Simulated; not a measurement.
## CeCd15Te16 (charge +2): geometry relaxation (part 1 of 4)

- system: CeCd15Te16 (defect cell, 32 atoms in the cell, total charge +2)
- method: DFT PBE+U, scalar-relativistic, plane waves, PAW, Ueff = 5 eV on Ce f, no spin polarisation

The structure derives from a Materials Project entry. It belongs to a series of runs on one base structure; here: Ce_Cd, charge +2, atoms relaxed at the host's cell.

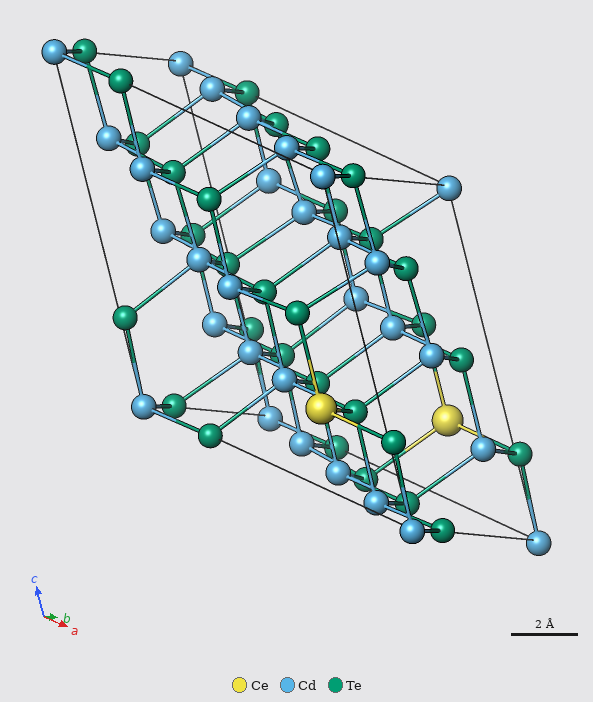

The starting structure (ball-and-stick view of the cell of the calculation, seen at an oblique angle). Near neighbours in the crystal (not all of them lie inside the picture): Ce has 4 Te at 3.08 Å; Cd has 4 Te at 2.84 to 2.89 Å; Te has 3 Cd at 2.89 Å and 1 Ce at 3.08 Å; Te has 4 Cd at 2.84 to 2.85 Å.

Input file:
```yaml
crystal:
  lattice:
    - [6.6200404642, -6.6200404642, -6.6200404642]
    - [-6.6200404642, -6.6200404642, 6.6200404642]
    - [-6.6200404642, 6.6200404642, -6.6200404642]
  atoms:
    - { symbol: Ce, position: [0.75, -0.0008833127, 0.2502654108] }
    - { symbol: Cd, position: [0.75, 0.2525540278, -0.0063140141] }
    - { symbol: Cd, position: [0.75, 0.4999862123, 0.7500956498] }
    - { symbol: Cd, position: [0.4931309777, 0.0002196696, 0.5028923196] }
    - { symbol: Cd, position: [0.75, 0.7436303882, 0.5027579097] }
    - { symbol: Cd, position: [0.4935785031, 0.2527543612, 0.2500162019] }
    - { symbol: Cd, position: [0.4972467427, 0.4906145343, -0.0028843612] }
    - { symbol: Cd, position: [0.249804546, -8.12125e-05, 0.749835132] }
    - { symbol: Cd, position: [0.4972439876, 0.7472779205, 0.7403506388] }
    - { symbol: Cd, position: [0.2591544813, 0.2566348389, 0.5064618955] }
    - { symbol: Cd, position: [0.250195454, 0.5001142416, 0.250030586] }
    - { symbol: Cd, position: [0.0027560124, 3.39329e-05, -0.0068933487] }
    - { symbol: Cd, position: [0.2408455187, 0.7474803575, -0.0026925858] }
    - { symbol: Cd, position: [0.0068690223, 0.257088692, 0.759761342] }
    - { symbol: Cd, position: [0.0064214969, 0.5091758581, 0.5064376989] }
    - { symbol: Cd, position: [0.0027532573, 0.7433677916, 0.2498688961] }
    - { symbol: Te, position: [0.4812284568, 0.7311868527, -0.0191160811] }
    - { symbol: Te, position: [0.4990358509, 6.68869e-05, 0.7522069035] }
    - { symbol: Te, position: [0.5028985066, 0.2510324698, 0.5008719095] }
    - { symbol: Te, position: [0.2522250727, 0.7492201014, 0.24999165] }
    - { symbol: Te, position: [0.49928622, 0.502151438, 0.249955325] }
    - { symbol: Te, position: [0.2522031031, 0.0001319917, -0.0009037138] }
    - { symbol: Te, position: [0.2477749273, 0.2469950287, 0.7477665773] }
    - { symbol: Te, position: [0.00071378, 0.7528652179, 0.5006691049] }
    - { symbol: Te, position: [0.2477968969, 0.4979288886, 0.4968931831] }
    - { symbol: Te, position: [0.0187715432, -4.16041e-05, 0.249655462] }
    - { symbol: Te, position: [0.0009641491, 0.251031036, 0.0031710526] }
    - { symbol: Te, position: [0.75, 0.7490717447, 0.7520442192] }
    - { symbol: Te, position: [-0.0028985066, 0.4981339631, 0.7479734029] }
    - { symbol: Te, position: [0.75, 0.0004758923, 0.5195184244] }
    - { symbol: Te, position: [0.75, 0.2678759702, 0.2501351734] }
    - { symbol: Te, position: [0.75, 0.5019058208, -0.0008219642] }
  host:
    lattice:
      - [0.0, 3.3100202321, 3.3100202321]
      - [3.3100202321, 0.0, 3.3100202321]
      - [3.3100202321, 3.3100202321, 0.0]
    atoms:
      - { symbol: Cd, position: [0.0, 0.0, 0.0] }
      - { symbol: Te, position: [0.25, 0.25, 0.25] }
total_charge: 2
basis:
  ecutwfc: 420
  xc_grid: 2
kpoints:
  mp_grid: { grid: [2, 2, 2], shift: [0.5, 0.5, 0.5] }
hamiltonian:
  xc: pbe
  hubbard: { sites: [{ species: Ce, l: f, u_eff: 5.0 }] }
scf:
  occupations: { method: gaussian, width: 0.02 }
output:
  forces: true
  stress: false
  eigenvalues: true
  charged_corrections:
    defect_position: [0.75, 0.0, 0.25]
    epsilon: [[12.6122, 0.0, 0.0], [0.0, 12.6122, 0.0], [0.0, 0.0, 12.6122]]
  write_density: true
  write_potential: true
  elf: true
  volumetric_format: npy
relax:
  adjacent_minimum: "off"
  f_tol: 0.03
  max_steps: 40
```

Run as:
```bash
dft run input.yaml --threads 8 --pin off --max-ram 14336MiB --backend cpu --events-out ev --progress --plain --runs-dir out
```

What the program printed:
```
Ce: projections on atomic orbitals take those of the free atom [Kr 4d10] 4f1 5s2 5p6 5d1 6s2, of charge +0.00 (hamiltonian.pseudopotentials.projection_atoms); the dataset's partial waves leave at most 1.4e-5 of an orbital's norm unspanned inside its sphere
Cd: projections on atomic orbitals take those of the free atom [Ar 3d10] 4s2 4p6 4d10 5s2, of charge +0.00 (hamiltonian.pseudopotentials.projection_atoms); the dataset's partial waves leave at most 1.3e-5 of an orbital's norm unspanned inside its sphere
Te: projections on atomic orbitals take those of the free atom [Kr] 4d10 5s2 5p4, of charge +0.00 (hamiltonian.pseudopotentials.projection_atoms); the dataset's partial waves leave at most 7.8e-6 of an orbital's norm unspanned inside its sphere
Engine: dft, x86_64-unknown-linux-gnu
Pseudopotentials: kind: paw
Pseudopotential: Ce, paw, valence charge 12, recommended cutoff 420 eV (normal), Ce.paw
Pseudopotential: Cd, paw, valence charge 20, recommended cutoff 420 eV (normal), Cd.paw
Pseudopotential: Te, paw, valence charge 16, recommended cutoff 420 eV (normal), Te.paw
Functional definition: PBE
  parameter kappa = 0.804
  parameter beta = 0.06672455060314922
  exchange = pbe_x(kappa = kappa, mu = beta*pi^2/3)
  correlation = pbe_c(beta = beta)
Crystal: 32 atoms, lattice volume = 1160.491 Å³
Basis set: ecut = 420 eV, 22663 PW (Γ), exchange–correlation on 160×160×160 points (8 copies of the dense FFT grid, shifted against one another)
Bands: 340, of which v1, the nominal top of the filled ones, is band 283 counted from 1 (282 counted from 0)
Symmetry: 2 space group operations
Space group: Cm (ITA 8), of the structure as read, at distance tolerance 1.1e-4 Å
k-points: 3 of 8 (time reversal used)
Non-local potential: Ce, projectors of the file, l = 0: 3, l = 1: 2, l = 2: 2, l = 3: 3
Non-local potential: Cd, projectors of the file, l = 0: 3, l = 1: 2, l = 2: 2, l = 3: 1
Non-local potential: Te, projectors of the file, l = 0: 2, l = 1: 2, l = 2: 2, l = 3: 2
PAW form: soft (Blöchl's): semilocal exchange-correlation on the pseudo side does not see the compensation charge
PAW one-centre angular grid: Ce, 590 points (default); XC on 64 Gauss nodes
PAW one-centre angular grid: Cd, 590 points (default); XC on 64 Gauss nodes
PAW one-centre angular grid: Te, 590 points (default); XC on 64 Gauss nodes
Initial density: superposition of atomic densities (chi_scale 0.1, normalization cell, long waves of neutral atoms scaled as one to the charged cell's electrons under a Hubbard term (reshape's long-wave potential 0.07 eV rms, cloud 3.42 Å wide))
Initial wavefunctions: pseudopotential atomic-orbital guess
Functional: x = pbe(κ = 0.804, μ = 0.2195149727645171), c = pbe(β = 0.06672455060314922)
SCF iter   1: F=—  HF=-242106.590249 eV  |F-HF|=—  |Δ(HF+E_count)|=         —  Δρ=5.05e-2  dr2=2.20e1  ethr=3.10e-3  ⟨swp⟩=6.0  Hψ=3614  notcnv=0  defer=6
preconditioner: auto → Resta (q_TF=auto, 2.421 Å⁻¹)  ε∞=3.7  [insulator: Δε(μ)=2.091 eV  Ē_g=11.101 eV  σ=0.020 eV  W_gap=1.00  n_scr=320 (ndim 8)  ℏωp=18.4 eV  f_vac=0.159  D(μ)=0.00/eV (n_scr^D=0)  ε∞_Penn≈3.7]
SCF iter   2: F=—  HF=-242108.184452 eV  |F-HF|=—  |Δ(HF+E_count)|=    1.59e0  Δρ=2.99e-1  dr2=1.84e3  ethr=3.10e-3  ⟨swp⟩=4.0  Hψ=1979  notcnv=0  defer=150  recentre
preconditioner: auto → LDOS  [insulator: Δε(μ)=0.135 eV  Ē_g=9.759 eV  σ=0.020 eV  W_gap=0.65  n_scr=320 (ndim 8)  ℏωp=18.2 eV  f_vac=0.169  D(μ)=83.66/eV (n_scr^D=934)  ε∞_Penn≈4.5  β→1.0]
SCF iter   3: F=—  HF=-242105.659379 eV  |F-HF|=—  |Δ(HF+E_count)|=    2.53e0  Δρ=4.66e-2  dr2=1.94e1  ethr=3.10e-3  ⟨swp⟩=2.3  Hψ=1629  notcnv=0  defer=141
SCF iter   4: F=—  HF=-242104.761372 eV  |F-HF|=—  |Δ(HF+E_count)|=   8.98e-1  Δρ=4.28e-2  dr2=1.73e1  ethr=3.10e-3  ⟨swp⟩=1.0  Hψ=1173  notcnv=0  defer=140
SCF iter   5: F=—  HF=-242102.204627 eV  |F-HF|=—  |Δ(HF+E_count)|=    2.56e0  Δρ=3.00e-2  dr2=1.02e1  ethr=3.07e-3  ⟨swp⟩=2.3  Hψ=1516  notcnv=0  defer=150
SCF iter   6: F=—  HF=-242099.860020 eV  |F-HF|=—  |Δ(HF+E_count)|=    2.34e0  Δρ=1.35e-2  dr2=3.56e0  ethr=1.79e-3  ⟨swp⟩=5.7  Hψ=2515  notcnv=0  defer=168
SCF iter   7: F=—  HF=-242099.645927 eV  |F-HF|=—  |Δ(HF+E_count)|=   2.14e-1  Δρ=9.74e-3  dr2=1.94e0  ethr=6.29e-4  ⟨swp⟩=2.0  Hψ=891  notcnv=0  defer=150
SCF iter   8: F=—  HF=-242099.698368 eV  |F-HF|=—  |Δ(HF+E_count)|=   5.24e-2  Δρ=5.40e-2  dr2=5.60e1  ethr=3.43e-4  ⟨swp⟩=3.0  Hψ=1581  notcnv=0  defer=150  recentre
SCF iter   9: F=—  HF=-242099.881977 eV  |F-HF|=—  |Δ(HF+E_count)|=   1.84e-1  Δρ=9.80e-2  dr2=1.85e2  ethr=3.43e-4  ⟨swp⟩=2.0  Hψ=877  notcnv=0  defer=150
SCF iter  10: F=—  HF=-242099.547165 eV  |F-HF|=—  |Δ(HF+E_count)|=   3.35e-1  Δρ=3.05e-3  dr2=1.82e-1  ethr=3.43e-4  ⟨swp⟩=3.0  Hψ=894  notcnv=0  defer=150
SCF iter  11: F=—  HF=-242100.457596 eV  |F-HF|=—  |Δ(HF+E_count)|=   9.10e-1  Δρ=1.16e-1  dr2=2.61e2  ethr=3.22e-5  ⟨swp⟩=3.0  Hψ=1884  notcnv=0  defer=150
SCF iter  12: F=—  HF=-242099.565593 eV  |F-HF|=—  |Δ(HF+E_count)|=   8.92e-1  Δρ=5.96e-3  dr2=7.38e-1  ethr=3.22e-5  ⟨swp⟩=3.0  Hψ=1579  notcnv=0  defer=150
SCF iter  13: F=—  HF=-242099.590755 eV  |F-HF|=—  |Δ(HF+E_count)|=   2.52e-2  Δρ=1.98e-2  dr2=7.48e0  ethr=3.22e-5  ⟨swp⟩=3.0  Hψ=1884  notcnv=0  defer=150  recentre
SCF iter  14: F=—  HF=-242099.693760 eV  |F-HF|=—  |Δ(HF+E_count)|=   1.03e-1  Δρ=5.27e-2  dr2=5.40e1  ethr=3.22e-5  ⟨swp⟩=2.0  Hψ=885  notcnv=0  defer=150
SCF iter  15: F=—  HF=-242099.564984 eV  |F-HF|=—  |Δ(HF+E_count)|=   1.29e-1  Δρ=9.35e-3  dr2=1.67e0  ethr=3.22e-5  ⟨swp⟩=2.0  Hψ=893  notcnv=0  defer=150
SCF iter  16: F=—  HF=-242099.585165 eV  |F-HF|=—  |Δ(HF+E_count)|=   2.02e-2  Δρ=1.86e-2  dr2=6.41e0  ethr=3.22e-5  ⟨swp⟩=2.0  Hψ=889  notcnv=0  defer=150  recentre
SCF iter  17: F=—  HF=-242099.553916 eV  |F-HF|=—  |Δ(HF+E_count)|=   3.12e-2  Δρ=3.90e-3  dr2=2.86e-1  ethr=3.22e-5  ⟨swp⟩=2.0  Hψ=889  notcnv=0  defer=150
SCF iter  18: F=—  HF=-242099.565850 eV  |F-HF|=—  |Δ(HF+E_count)|=   1.19e-2  Δρ=6.95e-3  dr2=9.27e-1  ethr=3.22e-5  ⟨swp⟩=2.0  Hψ=891  notcnv=0  defer=150  recentre
SCF iter  19: F=—  HF=-242099.560503 eV  |F-HF|=—  |Δ(HF+E_count)|=   5.35e-3  Δρ=6.49e-3  dr2=7.98e-1  ethr=3.22e-5  ⟨swp⟩=2.0  Hψ=888  notcnv=0  defer=150
SCF iter  20: F=—  HF=-242099.562513 eV  |F-HF|=—  |Δ(HF+E_count)|=   2.01e-3  Δρ=5.12e-3  dr2=5.11e-1  ethr=3.22e-5  ⟨swp⟩=2.0  Hψ=889  notcnv=0  defer=150
SCF iter  21: F=—  HF=-242099.568682 eV  |F-HF|=—  |Δ(HF+E_count)|=   6.17e-3  Δρ=6.85e-3  dr2=9.21e-1  ethr=3.22e-5  ⟨swp⟩=2.0  Hψ=990  notcnv=0  defer=150
SCF iter  22: F=—  HF=-242099.576352 eV  |F-HF|=—  |Δ(HF+E_count)|=   7.67e-3  Δρ=1.01e-2  dr2=1.99e0  ethr=3.22e-5  ⟨swp⟩=2.0  Hψ=888  notcnv=0  defer=150
SCF iter  23: F=—  HF=-242099.563079 eV  |F-HF|=—  |Δ(HF+E_count)|=   1.33e-2  Δρ=3.63e-3  dr2=2.61e-1  ethr=3.22e-5  ⟨swp⟩=2.0  Hψ=889  notcnv=0  defer=150
SCF iter  24: F=—  HF=-242099.567026 eV  |F-HF|=—  |Δ(HF+E_count)|=   3.95e-3  Δρ=5.30e-3  dr2=5.40e-1  ethr=3.22e-5  ⟨swp⟩=2.0  Hψ=891  notcnv=0  defer=150
SCF iter  25: F=—  HF=-242099.576751 eV  |F-HF|=—  |Δ(HF+E_count)|=   9.73e-3  Δρ=9.50e-3  dr2=1.73e0  ethr=3.22e-5  ⟨swp⟩=2.0  Hψ=889  notcnv=0  defer=150  recentre
SCF iter  26: F=—  HF=-242099.573112 eV  |F-HF|=—  |Δ(HF+E_count)|=   3.64e-3  Δρ=7.79e-3  dr2=1.14e0  ethr=3.22e-5  ⟨swp⟩=2.0  Hψ=894  notcnv=0  defer=150
SCF iter  27: F=—  HF=-242099.567222 eV  |F-HF|=—  |Δ(HF+E_count)|=   5.89e-3  Δρ=5.11e-3  dr2=4.97e-1  ethr=3.22e-5  ⟨swp⟩=2.0  Hψ=889  notcnv=0  defer=150
SCF iter  28: F=—  HF=-242099.563432 eV  |F-HF|=—  |Δ(HF+E_count)|=   3.79e-3  Δρ=3.12e-3  dr2=1.85e-1  ethr=3.22e-5  ⟨swp⟩=2.0  Hψ=889  notcnv=0  defer=150
SCF iter  29: F=—  HF=-242099.563338 eV  |F-HF|=—  |Δ(HF+E_count)|=   9.35e-5  Δρ=2.45e-3  dr2=1.11e-1  ethr=3.22e-5  ⟨swp⟩=2.0  Hψ=891  notcnv=0  defer=150
SCF iter  30: F=—  HF=-242099.563940 eV  |F-HF|=—  |Δ(HF+E_count)|=   6.02e-4  Δρ=2.89e-3  dr2=1.61e-1  ethr=1.97e-5  ⟨swp⟩=2.0  Hψ=891  notcnv=0  defer=150
SCF iter  31: F=—  HF=-242099.561926 eV  |F-HF|=—  |Δ(HF+E_count)|=   2.01e-3  Δρ=3.11e-4  dr2=9.99e-4  ethr=1.97e-5  ⟨swp⟩=2.0  Hψ=891  notcnv=0  defer=150
SCF iter  32: F=—  HF=-242099.562060 eV  |F-HF|=—  |Δ(HF+E_count)|=   1.33e-4  Δρ=3.50e-4  dr2=1.79e-3  ethr=1.76e-7  ⟨swp⟩=2.0  Hψ=1660  notcnv=0  defer=150
SCF iter  33: F=—  HF=-242099.562376 eV  |F-HF|=—  |Δ(HF+E_count)|=   3.16e-4  Δρ=3.67e-4  dr2=2.08e-3  ethr=1.76e-7  ⟨swp⟩=2.0  Hψ=1560  notcnv=0  defer=150
SCF iter  34: F=—  HF=-242099.563255 eV  |F-HF|=—  |Δ(HF+E_count)|=   8.80e-4  Δρ=4.60e-4  dr2=3.23e-3  ethr=1.76e-7  ⟨swp⟩=2.0  Hψ=1560  notcnv=0  defer=150
SCF iter  35: F=—  HF=-242099.563280 eV  |F-HF|=—  |Δ(HF+E_count)|=   2.45e-5  Δρ=3.26e-4  dr2=1.27e-3  ethr=1.76e-7  ⟨swp⟩=2.0  Hψ=1574  notcnv=0  defer=150
SCF iter  36: F=—  HF=-242099.564136 eV  |F-HF|=—  |Δ(HF+E_count)|=   8.56e-4  Δρ=3.31e-4  dr2=5.25e-4  ethr=1.76e-7  ⟨swp⟩=2.0  Hψ=885  notcnv=0  defer=150
SCF iter  37: F=—  HF=-242099.564005 eV  |F-HF|=—  |Δ(HF+E_count)|=   1.31e-4  Δρ=2.35e-4  dr2=4.38e-4  ethr=9.28e-8  ⟨swp⟩=2.0  Hψ=1560  notcnv=0  defer=150
SCF iter  38: F=—  HF=-242099.565133 eV  |F-HF|=—  |Δ(HF+E_count)|=   1.13e-3  Δρ=1.78e-4  dr2=3.80e-4  ethr=7.74e-8  ⟨swp⟩=3.0  Hψ=1563  notcnv=0  defer=150
SCF iter  39: F=—  HF=-242099.567119 eV  |F-HF|=—  |Δ(HF+E_count)|=   1.99e-3  Δρ=6.82e-4  dr2=8.48e-3  ethr=6.71e-8  ⟨swp⟩=3.0  Hψ=1791  notcnv=0  defer=150  recentre
SCF iter  40: F=—  HF=-242099.566759 eV  |F-HF|=—  |Δ(HF+E_count)|=   3.60e-4  Δρ=3.70e-4  dr2=2.35e-3  ethr=6.71e-8  ⟨swp⟩=3.0  Hψ=1743  notcnv=0  defer=150
SCF iter  41: F=—  HF=-242099.567376 eV  |F-HF|=—  |Δ(HF+E_count)|=   6.17e-4  Δρ=7.16e-4  dr2=9.68e-3  ethr=6.71e-8  ⟨swp⟩=2.0  Hψ=1560  notcnv=0  defer=150  recentre
SCF iter  42: F=—  HF=-242099.567071 eV  |F-HF|=—  |Δ(HF+E_count)|=   3.04e-4  Δρ=5.48e-4  dr2=5.43e-3  ethr=6.71e-8  ⟨swp⟩=2.0  Hψ=1551  notcnv=0  defer=150
SCF iter  43: F=—  HF=-242099.570797 eV  |F-HF|=—  |Δ(HF+E_count)|=   3.73e-3  Δρ=2.96e-3  dr2=1.66e-1  ethr=6.71e-8  ⟨swp⟩=3.0  Hψ=1590  notcnv=0  defer=150  recentre
SCF iter  44: F=—  HF=-242099.569372 eV  |F-HF|=—  |Δ(HF+E_count)|=   1.43e-3  Δρ=2.12e-3  dr2=8.52e-2  ethr=6.71e-8  ⟨swp⟩=2.3  Hψ=1561  notcnv=0  defer=150
SCF iter  45: F=—  HF=-242099.571346 eV  |F-HF|=—  |Δ(HF+E_count)|=   1.97e-3  Δρ=3.14e-3  dr2=1.93e-1  ethr=6.71e-8  ⟨swp⟩=2.0  Hψ=1581  notcnv=0  defer=150
SCF iter  46: F=—  HF=-242099.569911 eV  |F-HF|=—  |Δ(HF+E_count)|=   1.43e-3  Δρ=2.46e-3  dr2=1.17e-1  ethr=6.71e-8  ⟨swp⟩=2.0  Hψ=1560  notcnv=0  defer=150
SCF iter  47: F=—  HF=-242099.572551 eV  |F-HF|=—  |Δ(HF+E_count)|=   2.64e-3  Δρ=3.85e-3  dr2=2.89e-1  ethr=6.71e-8  ⟨swp⟩=2.0  Hψ=1683  notcnv=0  defer=150  recentre
SCF iter  48: F=—  HF=-242099.567475 eV  |F-HF|=—  |Δ(HF+E_count)|=   5.08e-3  Δρ=7.07e-4  dr2=9.34e-3  ethr=6.71e-8  ⟨swp⟩=2.0  Hψ=1940  notcnv=0  defer=150
SCF iter  49: F=—  HF=-242099.567753 eV  |F-HF|=—  |Δ(HF+E_count)|=   2.78e-4  Δρ=6.06e-4  dr2=7.02e-3  ethr=6.71e-8  ⟨swp⟩=2.0  Hψ=1826  notcnv=0  defer=150
SCF iter  50: F=—  HF=-242099.568444 eV  |F-HF|=—  |Δ(HF+E_count)|=   6.92e-4  Δρ=2.91e-4  dr2=1.27e-3  ethr=6.71e-8  ⟨swp⟩=2.0  Hψ=1674  notcnv=0  defer=150
SCF iter  51: F=—  HF=-242099.569311 eV  |F-HF|=—  |Δ(HF+E_count)|=   8.67e-4  Δρ=4.68e-4  dr2=3.81e-3  ethr=6.71e-8  ⟨swp⟩=2.0  Hψ=1551  notcnv=0  defer=150
SCF iter  52: F=—  HF=-242099.571969 eV  |F-HF|=—  |Δ(HF+E_count)|=   2.66e-3  Δρ=1.38e-3  dr2=3.56e-2  ethr=6.71e-8  ⟨swp⟩=3.0  Hψ=1566  notcnv=0  defer=150  recentre
SCF iter  53: F=—  HF=-242099.568883 eV  |F-HF|=—  |Δ(HF+E_count)|=   3.09e-3  Δρ=6.18e-4  dr2=7.12e-3  ethr=6.71e-8  ⟨swp⟩=3.0  Hψ=1566  notcnv=0  defer=150
SCF iter  54: F=—  HF=-242099.569394 eV  |F-HF|=—  |Δ(HF+E_count)|=   5.11e-4  Δρ=1.22e-3  dr2=2.80e-2  ethr=6.71e-8  ⟨swp⟩=2.0  Hψ=1542  notcnv=0  defer=150  recentre
SCF iter  55: F=—  HF=-242099.569130 eV  |F-HF|=—  |Δ(HF+E_count)|=   2.64e-4  Δρ=1.69e-3  dr2=5.44e-2  ethr=6.71e-8  ⟨swp⟩=2.0  Hψ=1551  notcnv=0  defer=150
SCF iter  56: F=—  HF=-242099.568605 eV  |F-HF|=—  |Δ(HF+E_count)|=   5.25e-4  Δρ=1.07e-3  dr2=2.13e-2  ethr=6.71e-8  ⟨swp⟩=2.0  Hψ=1560  notcnv=0  defer=150
SCF iter  57: F=—  HF=-242099.569206 eV  |F-HF|=—  |Δ(HF+E_count)|=   6.01e-4  Δρ=2.34e-4  dr2=6.97e-4  ethr=6.71e-8  ⟨swp⟩=2.0  Hψ=1701  notcnv=0  defer=150
SCF iter  58: F=—  HF=-242099.571266 eV  |F-HF|=—  |Δ(HF+E_count)|=   2.06e-3  Δρ=2.42e-3  dr2=1.13e-1  ethr=6.71e-8  ⟨swp⟩=2.0  Hψ=1557  notcnv=0  defer=150  recentre
SCF iter  59: F=—  HF=-242099.569216 eV  |F-HF|=—  |Δ(HF+E_count)|=   2.05e-3  Δρ=1.26e-3  dr2=3.03e-2  ethr=6.71e-8  ⟨swp⟩=2.0  Hψ=1557  notcnv=0  defer=150
SCF iter  60: F=—  HF=-242099.569053 eV  |F-HF|=—  |Δ(HF+E_count)|=   1.63e-4  Δρ=8.37e-4  dr2=1.33e-2  ethr=6.71e-8  ⟨swp⟩=2.0  Hψ=1554  notcnv=0  defer=150
SCF iter  61: F=—  HF=-242099.569194 eV  |F-HF|=—  |Δ(HF+E_count)|=   1.41e-4  Δρ=6.64e-4  dr2=8.35e-3  ethr=6.71e-8  ⟨swp⟩=2.0  Hψ=1551  notcnv=0  defer=150
SCF iter  62: F=—  HF=-242099.568855 eV  |F-HF|=—  |Δ(HF+E_count)|=   3.38e-4  Δρ=4.76e-4  dr2=4.20e-3  ethr=6.71e-8  ⟨swp⟩=2.0  Hψ=1560  notcnv=0  defer=150
SCF iter  63: F=—  HF=-242099.569424 eV  |F-HF|=—  |Δ(HF+E_count)|=   5.68e-4  Δρ=2.25e-4  dr2=6.37e-4  ethr=6.71e-8  ⟨swp⟩=2.0  Hψ=1551  notcnv=0  defer=150
```

The PBE+U relaxation behind this (32 atoms in its input) took 17 min (wall time) on 8 threads of Intel Xeon at 2.5 GHz (Skylake/Cascade Lake), with a peak memory of 7.1 GiB. The machine was shared, and the program was a development build.
